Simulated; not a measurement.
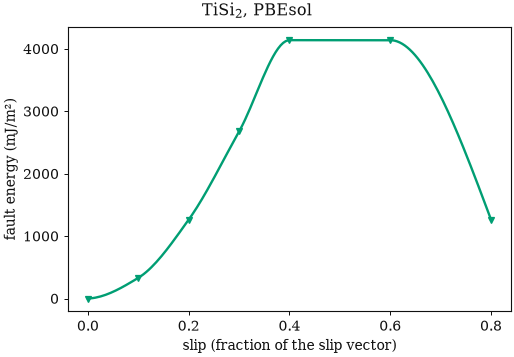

The plot gives the computed fault energy against slip for TiSi₂, space group Cmcm (No. 63).

Cell as given: a = 3.517 Å, b = 3.556 Å, c = 13.348 Å, α = 90.00°, β = 90.00°, γ = 90.00°; 12 atoms.

Method: rigid slide of a crystal across a plane by tilting cell vector c, one fault a cell, unrelaxed, by plane-wave density functional theory with PAW datasets, free energies less that of the undisturbed cell; scalar-relativistic. Level: PBEsol, no spin polarisation.

```
          setting                                       value
      wave cutoff                                      420 eV
           k mesh                                     13×13×4
      occupations                                    Gaussian
   smearing width                                     0.15 eV
          k shift                      (0, 0, 0) (mesh steps)
            start                                     relaxed
height of the cut               0 (fraction of cell vector c)
      slip vector  (0, 1) (multiples of cell vectors a and b)
```

The points at slip 0.6 and 0.8 follow from computed ones by symmetry.

Tabulate the plotted points.

```csv
slip (fraction of the slip vector),fault energy (mJ/m²)
0.0,0.0
0.1,331.9
0.2,1263.9
0.3,2676.7
0.4,4138.6
0.6,4138.6
0.8,1263.9
```

Cost: 5 of the runs behind this (PBEsol single point; inputs of 12 atoms) took 32 to 66 s of wall time each (median 66 s), on 2 threads of Arm Neoverse V2. Launch command: `dft run input.yaml --threads 2 --pin off --max-ram 5120MiB --backend cpu --events-out ev --progress --plain --runs-dir out`. The hosts were shared, so the times are rough. The program was a development build.
